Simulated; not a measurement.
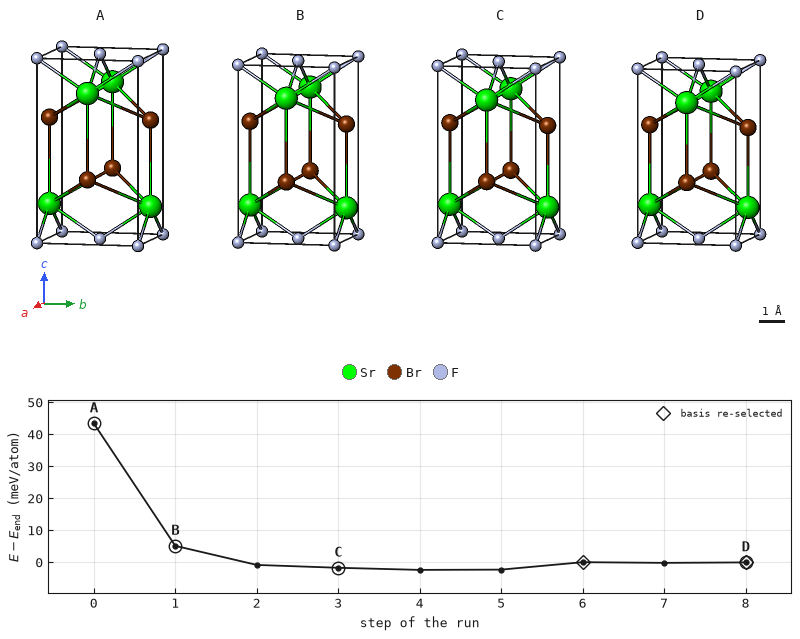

Frames of a relaxation of solid SrBrF (built on the database structure type), marked on the history of the run. Style: ball-and-stick. Shown: the cell of the calculation, slightly off an axis.

Level of theory: DFT, LDA, plane waves, PAW. Settings: plane-wave cutoff 420 eV; k-point mesh 6 × 6 × 4; occupations fermi dirac; smearing width 0.02 eV; no spin polarisation; cell and atoms relaxed; force threshold 0.005 eV/Å.

What happens along the run?

Answer. The largest moves relative to the cell, 0.028 Å, are those of Br atoms. By element the largest moves are Br 0.028 Å, Sr 0.027 Å. F stays in place. The volume changes by −11.2 %, with a = b 4.239 → 4.118 Å (−2.9 %), c 7.579 → 7.134 Å (−5.9 %). Some distances before and after: Br–Sr 3.540 → 3.277 Å, Br–Sr 4.039 → 3.857 Å, Br–Sr 3.255 → 3.148 Å, F–Sr 2.532 → 2.451 Å. The space group stays P4/nmm (No. 129). After 6 accepted moves (8 points after the start) the energy has fallen by 43.4 meV per atom. Largest force component: 0.3 eV/Å at the start, 0.0009 eV/Å at the end. The pressure goes from −5.15 to −0.01 GPa. The SCF was repeated twice at an unchanged geometry on a basis and grid sized afresh for the cell, which shifted the energy by 2.3 meV per atom at most. Energy changes below include the shifts from bases selected anew. From step 0 to 1: Sr atoms move most (0.02 Å), volume −12.6 %, energy −38.3 meV per atom. From step 1 to 3: Sr atoms move most (0.04 Å), volume +2.6 %, energy −6.9 meV per atom. From step 3 to 8: volume −0.9 %, energy +1.7 meV per atom.

```
step  E − E(0), meV/atom  largest force component, eV/Å  pressure, GPa  volume, Å³/atom                      note
   0                0.00                         0.3045          -5.15           22.697                          
   1              -38.27                         0.3841           2.36           19.832                          
   2              -44.23                         0.0365          -0.42           20.478                          
   3              -45.13                         0.0056          -0.14           20.348                          
   4              -45.79                         0.0146           0.17           20.177                          
   5              -45.70                         0.0027           0.00           20.246                          
   6              -43.38                         0.0025          -0.22           20.246  same geometry, new basis
   7              -43.59                         0.0009          -0.01           20.162                          
   8              -43.45                         0.0009          -0.01           20.162  same geometry, new basis
```

Timing: the LDA relaxation behind this (6 atoms in its input) needed 14 s of wall time on 4 threads of Intel Xeon Platinum 8259CL (Skylake/Cascade Lake), with a peak memory of 0.54 GiB. Launch command: `dft run input.yaml --threads 4 --pin off --max-ram 5529MiB --backend cpu --events-out ev --progress --plain --runs-dir out`. The host was shared, so the time is rough. The program was a development build.
